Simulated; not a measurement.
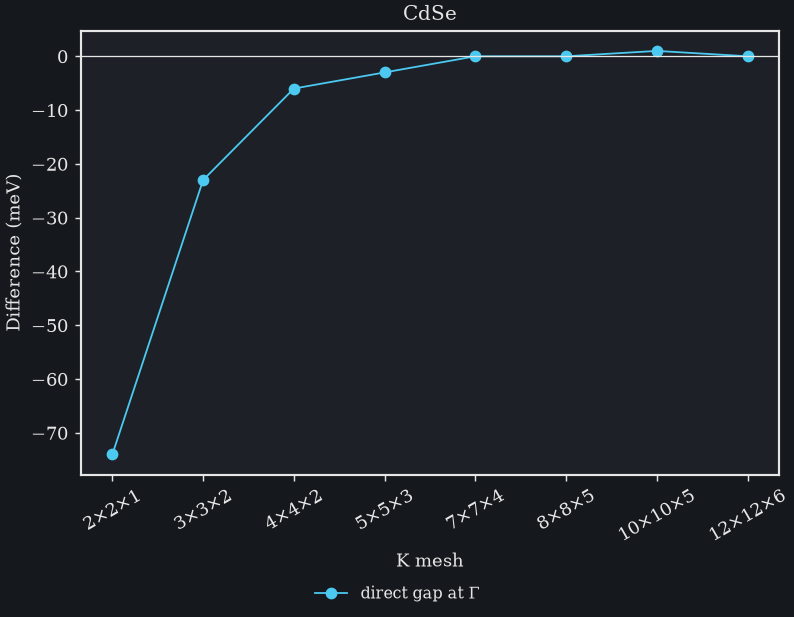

Gaps of wurtzite CdSe, space group P6_3mc (No. 186), 4 atoms in the cell (a = 4.300 Å, c = 7.020 Å (hexagonal axes)) as the k mesh is raised, all else fixed. The plot shows differences from the last run. Method: PBE, PseudoDojo standard (PBE files), spin-orbit coupling, no magnetisation, 1388 eV cutoff, Fermi-Dirac smearing of 0.1 eV.

Which k mesh is enough for 10 meV?

The direct gap at Γ starts −74 meV from the last run and stays within 10 meV of it from 4×4×2 on.

| k mesh | direct gap at Γ (eV) |
| --- | --- |
| 2×2×1 | 0.512 |
| 3×3×2 | 0.563 |
| 4×4×2 | 0.580 |
| 5×5×3 | 0.583 |
| 7×7×4 | 0.586 |
| 8×8×5 | 0.586 |
| 10×10×5 | 0.587 |
| 12×12×6 | 0.586 |

LDA, GGA and most meta-GGA functionals understate gaps.

Run times: 8 timed runs behind this took 14 s to 8.8 min of wall time each (median 2.5 min), on 2 threads of Intel Xeon at 2.5 GHz (Skylake/Cascade Lake). The hosts were shared with other jobs. The program was a development build.
